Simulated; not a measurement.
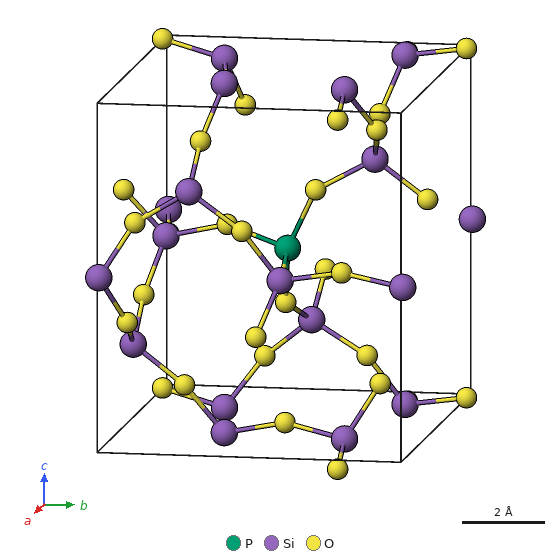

We look at a ball-and-stick model of the crystal slightly off an axis. One supercell is outlined, and atoms on its boundary appear in each equivalent place. The host is SiO₂, in a cell of 36 sites, and the cell is neutral.

### How does this supercell depart from the perfect host?

Phosphorus on a silicon site (a substitutional impurity). It is bonded to four O at about 1.6 to 1.7 Å.

The calculation used DFT PBE, scalar-relativistic, plane waves, PAW, with a kinetic-energy cutoff of 420 eV, k-points on a 2×2×2 grid, Gaussian smearing of 0.01 eV, collinear spins.

### Does the cell have a net magnetic moment?

Yes, 1.0 μB in the cell.

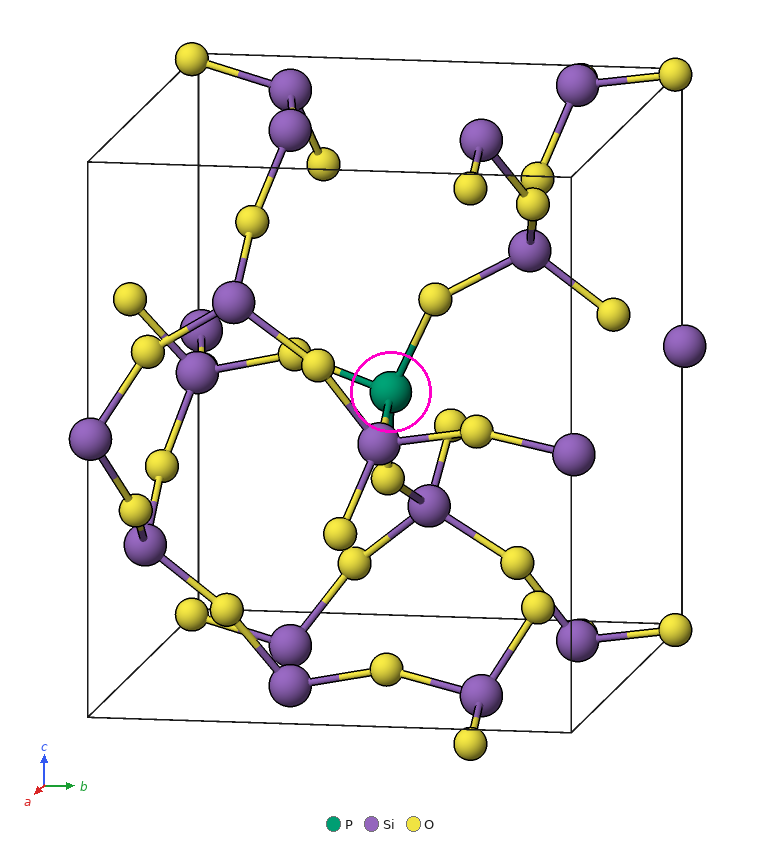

The same cell with a ring at the defect's site.

The atoms were relaxed in the host's cell with DFT PBE, scalar-relativistic, plane waves, PAW.

Run time: the PBE relaxation behind this (36 atoms in its input) took 8.6 min of wall time on 4 threads of Arm Neoverse V1, with a peak memory of 1.4 GiB. The machine was shared, and the program was a development build.
